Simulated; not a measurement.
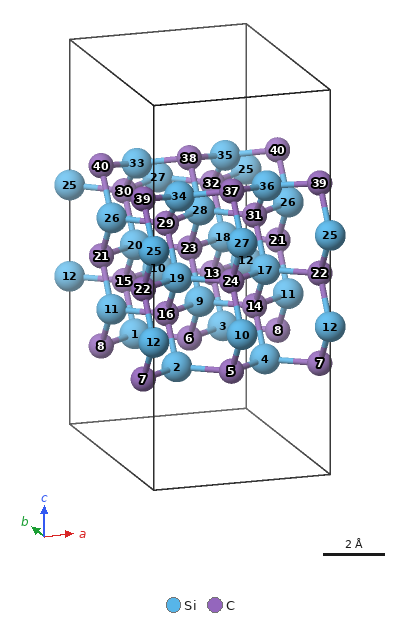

Fig. 1: The input geometry (ball-and-stick view of the cell of the calculation, with the vacuum cut short, seen slightly off an axis; atoms are numbered from 1 in the order of the input). An atom can appear more than once, as a periodic image. Near neighbours in the periodic cell (some may lie outside the picture): Si has 3 C at 1.78 to 1.88 Å; C has 3 Si at 1.78 to 1.88 Å; Si has 4 C at 1.86 to 1.93 Å; C has 4 Si at 1.84 to 1.93 Å.

## Single-point calculation of SiC (part 1 of 2)

The run: single-point calculation of SiC (slab, 40 atoms in the cell). Method and program: DFT PBE+D3(BJ), scalar-relativistic, plane waves, PAW, no spin polarisation.

The structure derives from an entry of the Crystallography Open Database. It belongs to a series of runs on one base structure; here: the slab at its places in the relaxed adsorbed structure. Figures and captions count atoms from 1; the log counts them from 0 in places.

## What the program printed
```
Engine: dft, x86_64-unknown-linux-gnu
Pseudopotentials: kind: paw
Pseudopotential: Si, paw, valence charge 4, recommended cutoff 420 eV (normal), Si.paw
Pseudopotential: C, paw, valence charge 4, recommended cutoff 420 eV (normal), C.paw
Functional definition: PBE
  parameter kappa = 0.804
  parameter beta = 0.06672455060314922
  exchange = pbe_x(kappa = kappa, mu = beta*pi^2/3)
  correlation = pbe_c(beta = beta)
Crystal: 40 atoms, lattice volume = 1389.085 Å³
Basis set: ecut = 420 eV, 27147 PW (Γ), exchange–correlation on 90×120×360 points (8 copies of the dense FFT grid, shifted against one another)
Bands: 120, of which v1, the nominal top of the filled ones, is band 80 counted from 1 (79 counted from 0)
Symmetry: 1 space group operations
Space group: P1 (ITA 1), of the structure as read, at distance tolerance 1.1e-4 Å
k-points: 4 of 6 (time reversal used)
Non-local potential: Si, projectors of the file, l = 0: 2, l = 1: 2, l = 2: 2
Non-local potential: C, projectors of the file, l = 0: 2, l = 1: 2, l = 2: 1
PAW form: soft (Blöchl's): semilocal exchange-correlation on the pseudo side does not see the compensation charge
PAW one-centre angular grid: Si, 110 points (default); XC on 64 Gauss nodes
PAW one-centre angular grid: C, 110 points (default); XC on 64 Gauss nodes
Initial density: superposition of atomic densities (neutral atoms: chi_scale 0, normalization atom), corrected by the library's trained network
Initial wavefunctions: pseudopotential atomic-orbital guess
Functional: x = pbe(κ = 0.804, μ = 0.2195149727645171), c = pbe(β = 0.06672455060314922)
SCF iter   1: F=—  HF=-17730.085541 eV  |F-HF|=—  |Δ(HF+E_count)|=         —  Δρ=5.00e-3  dr2=9.09e-1  ethr=1.77e-3  p=0.050 e·Å  D=6.47e-3 V/Å  ΔV_dip=-0.17 eV  dr2_dipole=1.38e-1  V_vac-E_F(+/−)=4.97/5.14 eV  ⟨swp⟩=9.2  Hψ=3045  notcnv=0  defer=79
efield: sawtooth ramp at fractional position 0.9070 (placed from the atoms, in the widest stretch of the axis that holds none; the zero of the levels goes with the place), width 0.0400; the density the first Hamiltonian is built on has a dipole p = 0.050 e·Å; the dipole correction subtracts the counter field D = 6.47e-3 V/Å, which shifts the + side's vacuum level by -0.17 eV against the − side's; the planar-averaged density in the ramp window peaks in size at 9.3e-7 e/Å³
preconditioner: auto → LDOS  [insulator: Δε(μ)=0.052 eV  Ē_g=10.700 eV  σ=0.050 eV  W_gap=0.53  n_scr=156 (ndim 8)  ℏωp=12.6 eV  f_vac=0.617  D(μ)=7.88/eV (n_scr^D=18)  ε∞_Penn≈2.4  β→1.0]
SCF iter   2: F=—  HF=-17730.035659 eV  |F-HF|=—  |Δ(HF+E_count)|=   4.99e-2  Δρ=4.21e-3  dr2=6.23e-1  ethr=5.68e-4  p=-0.101 e·Å  D=-1.32e-2 V/Å  ΔV_dip=0.34 eV  dr2_dipole=4.84e-2  V_vac-E_F(+/−)=5.12/4.78 eV  ⟨swp⟩=3.2  Hψ=805  notcnv=0  defer=131
SCF iter   3: F=—  HF=-17729.951987 eV  |F-HF|=—  |Δ(HF+E_count)|=   8.37e-2  Δρ=1.15e-3  dr2=6.93e-2  ethr=3.90e-4  p=-0.035 e·Å  D=-4.54e-3 V/Å  ΔV_dip=0.12 eV  dr2_dipole=1.81e-2  V_vac-E_F(+/−)=5.10/4.99 eV  ⟨swp⟩=2.2  Hψ=546  notcnv=0  defer=131
SCF iter   4: F=—  HF=-17729.948151 eV  |F-HF|=—  |Δ(HF+E_count)|=   3.84e-3  Δρ=3.25e-4  dr2=2.97e-3  ethr=4.33e-5  p=-0.056 e·Å  D=-7.27e-3 V/Å  ΔV_dip=0.19 eV  dr2_dipole=1.85e-4  V_vac-E_F(+/−)=5.16/4.97 eV  ⟨swp⟩=2.2  Hψ=626  notcnv=0  defer=131
SCF iter   5: F=—  HF=-17729.947906 eV  |F-HF|=—  |Δ(HF+E_count)|=   2.45e-4  Δρ=1.99e-4  dr2=9.66e-4  ethr=1.86e-6  p=-0.058 e·Å  D=-7.50e-3 V/Å  ΔV_dip=0.19 eV  dr2_dipole=9.56e-6  V_vac-E_F(+/−)=5.17/4.97 eV  ⟨swp⟩=2.0  Hψ=651  notcnv=0  defer=131
SCF iter   6: F=—  HF=-17729.947888 eV  |F-HF|=—  |Δ(HF+E_count)|=   1.77e-5  Δρ=8.22e-5  dr2=2.81e-4  ethr=6.04e-7  p=-0.056 e·Å  D=-7.32e-3 V/Å  ΔV_dip=0.19 eV  dr2_dipole=4.56e-5  V_vac-E_F(+/−)=5.17/4.98 eV  ⟨swp⟩=3.0  Hψ=635  notcnv=0  defer=131
SCF iter   7: F=—  HF=-17729.947896 eV  |F-HF|=—  |Δ(HF+E_count)|=   8.07e-6  Δρ=3.35e-5  dr2=1.27e-4  ethr=1.76e-7  p=-0.056 e·Å  D=-7.30e-3 V/Å  ΔV_dip=0.19 eV  dr2_dipole=4.45e-5  V_vac-E_F(+/−)=5.17/4.98 eV  ⟨swp⟩=3.0  Hψ=599  notcnv=0  defer=131
SCF iter   8: F=—  HF=-17729.947898 eV  |F-HF|=—  |Δ(HF+E_count)|=   2.08e-6  Δρ=1.77e-5  dr2=1.47e-5  ethr=7.95e-8  p=-0.057 e·Å  D=-7.37e-3 V/Å  ΔV_dip=0.19 eV  dr2_dipole=3.41e-6  V_vac-E_F(+/−)=5.17/4.98 eV  ⟨swp⟩=1.0  Hψ=349  notcnv=0  defer=131
SCF iter   9: F=—  HF=-17729.947568 eV  |F-HF|=—  |Δ(HF+E_count)|=   3.30e-4  Δρ=7.69e-6  dr2=1.53e-6  ethr=9.22e-9  p=-0.057 e·Å  D=-7.40e-3 V/Å  ΔV_dip=0.19 eV  dr2_dipole=4.57e-8  V_vac-E_F(+/−)=5.17/4.98 eV  ⟨swp⟩=2.2  Hψ=728  notcnv=0  defer=131
SCF iter  10: F=—  HF=-17729.947569 eV  |F-HF|=—  |Δ(HF+E_count)|=   8.89e-7  Δρ=2.92e-6  dr2=3.85e-7  ethr=9.54e-10  p=-0.057 e·Å  D=-7.40e-3 V/Å  ΔV_dip=0.19 eV  dr2_dipole=8.44e-8  V_vac-E_F(+/−)=5.17/4.98 eV  ⟨swp⟩=2.2  Hψ=667  notcnv=0  defer=131
SCF iter  11: F=-17729.947569 eV  HF=-17729.947569 eV  |F-HF|=8.80e-8  |Δ(HF+E_count)|=   1.66e-7  Δρ=1.16e-6  dr2=3.19e-8  ethr=6.25e-11  p=-0.057 e·Å  D=-7.41e-3 V/Å  ΔV_dip=0.19 eV  dr2_dipole=1.28e-9  V_vac-E_F(+/−)=5.17/4.98 eV  ⟨swp⟩=33.0  Hψ=4766  notcnv=0
SCF 1 converged in 11 iterations: F = -17729.947569 eV  dr2 = 3.19e-8
  greatest PAW one-centre occupation: 0.659 electrons in one spin orbital (limit 2), on the C atom at site 37 (counted from 0), in its partial waves of l = 0
```

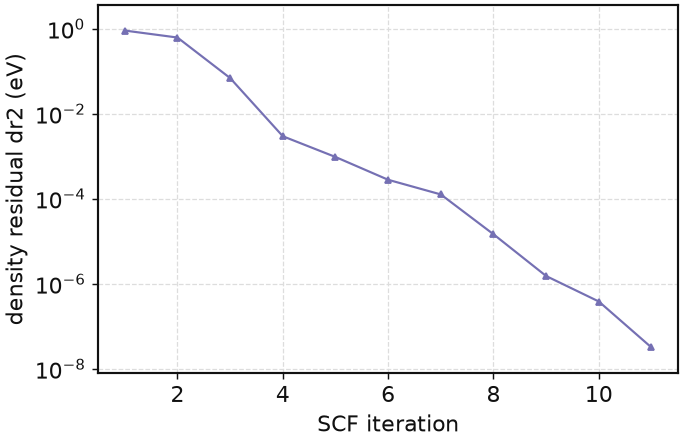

Fig. 2: Convergence of the self-consistent field: density residual dr2 against the SCF iteration. The residual falls at every step.

```
SCF converged after 11 iterations
Free energy (F): -17729.947569 eV
Harris-Foulkes:  -17729.947569 eV  (|F-HF|=8.80e-8)
Internal energy: -17729.930901 eV  (E = F + TS)
E sigma→0 (E₀):  -17729.939235 eV
Entropy (-TS):   -0.016669 eV (-0.417 meV/atom)
Fermi energy:    -0.514328 eV
Dipole field:    D = -0.007430 V/Å  (p = -0.057034 e·Å, saw-weighted, corrected)
Work function:   Φ+ = 5.1726 eV   Φ− = 4.9796 eV
Levels:          The Fermi level and band energies are counted from a zero that moves with the ramp; work functions are not
--- Per-component energies (eV) ---
  E_band       = -1091.779631
  E_kinetic    = 2662.221220
  E_local      = -95741.923356  (includes V_loc(G=0)·N_el)
  E_nonlocal   = 1039.330701
  E_hartree    = 46641.415462
  E_xc         = -2087.011193
  E_vxc        = -2155.614568  (∫ρ·V_xc dr)
  E_paw        = -12236.695750  (= ΣΔE_a)
  E_vpaw       = -178.570508  (= ΣTr[D̂ρ^β])
  E_aug_tail   = 0.000263  (compensation charges beyond the density's cutoff)
  E_efield     = 0.000212  (sawtooth field / dipole correction)
  E_vefield    = -0.030592  (∫n·V_field dr)
  E_ewald      = 42001.965111
  E_disp       = -9.233570  (pairwise vdW)
  E_smearing   = -0.016669  (= −TS)
  E_closure    = 0.000000  (closes the sum)
  Σ components = -17729.947569   (vs F -17729.947569, Δ=0.00e0)
--- Forces (eV/Å), atoms counted from 1 ---
  atom   1  Si     0.00011346    -2.86117387     1.62848363
  atom   2  Si    -0.00000836    -2.86726747     1.63660391
  atom   3  Si     0.00000270    -2.86176629     1.63410109
  atom   4  Si     0.00011557    -2.86128613     1.65408737
  atom   5  C     -0.00374332     1.82961816    -0.55270726
  atom   6  C     -0.00094276     1.83675694    -0.55160311
  atom   7  C      0.00365624     1.82983097    -0.55295432
  atom   8  C      0.00084700     1.83671853    -0.55142168
  atom   9  Si     0.00223105     0.28772764    -0.78427090
  atom  10  Si     0.01741182     0.33651802    -0.76928494
  atom  11  Si    -0.00194853     0.28780554    -0.78373048
  atom  12  Si    -0.01705674     0.33689763    -0.76922389
  atom  13  C      0.00023587     0.70213693    -0.32747292
  atom  14  C      0.00017493     0.73235615    -0.23202435
  atom  15  C      0.00003231     0.70951029    -0.33171318
  atom  16  C      0.00011499     0.74286307    -0.33141178
  atom  17  Si     0.00025054    -0.14245837    -0.03019139
  atom  18  Si    -0.00027776     0.01451260     0.04089620
  atom  19  Si    -0.00054609     0.00963382     0.02841960
  atom  20  Si     0.00020701    -0.00260646    -0.00228094
  atom  21  C     -0.01041801    -0.00618810    -0.04844873
  atom  22  C      0.00484559     0.01155331     0.00258486
  atom  23  C      0.01018656    -0.00585247    -0.04881058
  atom  24  C     -0.00506411     0.01224209     0.00488072
  atom  25  Si    -0.17733979    -0.02249366    -0.00653134
  atom  26  Si     0.04997334     0.10338159     0.09734593
  atom  27  Si     0.17896879    -0.02517693    -0.01012650
  atom  28  Si    -0.04984893     0.10298495     0.09645802
  atom  29  C      0.00123588    -0.01716235    -0.01045790
  atom  30  C      0.00018834     0.07220172     0.04411568
  atom  31  C     -0.00230068     0.15024083     0.09419903
  atom  32  C     -0.00066917    -0.00123738    -0.04964631
  atom  33  Si    -0.00096351    -0.07495096     0.16971492
  atom  34  Si    -0.01291376     0.13771532     0.10690762
  atom  35  Si     0.00135240    -0.05302548     0.12648216
  atom  36  Si     0.01393285    -0.68859205    -0.57332919
  atom  37  C      0.11719821     0.26965527     0.08851352
  atom  38  C      0.03452792    -0.06740706    -0.11157639
  atom  39  C     -0.11843764     0.27543303     0.08934486
  atom  40  C     -0.03532505    -0.06970158    -0.11373823
  max |Σ_I F_I| component: 1.83e-4 eV/Å
--- Band table (eV) ---
  k-point 0: bands = ["-16.4295", "-15.1928", "-14.9506", "-14.7723", "-13.9193", "-13.6908", "-13.5331", "-13.2953", "-13.2690", "-12.9856", "-12.7844", "-12.7124", "-12.5757", "-12.1641", "-12.0767", "-11.8376", "-11.6957", "-11.4834", "-11.0640", "-10.8039", "-9.8569", "-9.4361", "-8.9161", "-8.8686", "-8.7482", "-8.7378", "-8.5354", "-8.4123", "-8.0569", "-7.9742", "-7.8157", "-7.7455", "-7.1971", "-7.1754", "-6.5858", "-6.5626", "-6.2567", "-5.9912", "-5.7927", "-5.7555", "-5.6398", "-5.3598", "-5.2235", "-5.1664", "-5.0255", "-4.9988", "-4.6796", "-4.5784", "-4.3516", "-4.3486", "-4.2524", "-3.9922", "-3.9493", "-3.7535", "-3.7010", "-3.5349", "-3.5296", "-3.4997", "-3.4128", "-3.3099", "-3.1525", "-3.1404", "-3.1092", "-2.9767", "-2.8976", "-2.8226", "-2.7472", "-2.6969", "-2.4413", "-1.8390", "-1.7038", "-1.4721", "-1.3977", "-1.2784", "-1.2027", "-1.0944", "-1.0536", "-1.0367", "-0.6848", "-0.5243", "-0.5149", "-0.4752", "-0.1988", "0.0832", "0.5224", "0.8823", "0.9638", "1.0456", "1.4668", "2.1669", "2.3565", "2.4886", "3.1170", "3.2357", "3.6453", "3.6487", "3.7731", "3.8942", "4.1633", "4.2564", "4.2813", "4.3605", "4.5257", "4.6656", "4.7558", "4.7802", "4.8356", "4.9089", "4.9978", "5.2229", "5.3977", "5.4884", "5.5030", "5.5149", "5.5474", "5.6695", "5.7651", "5.8023", "5.9220", "5.9413"]
```

Cost: the PBE+D3(BJ) single point behind this (40 atoms in its input) took 21 s of wall time on 4 threads of AMD EPYC 7R43 (Zen 3), with a peak memory of 2.8 GiB. The command was `dft run input.yaml --threads 4 --pin off --max-ram 10240MiB --backend cpu --events-out ev --progress --plain --runs-dir out`. The host was shared with other jobs. The program was a development build.
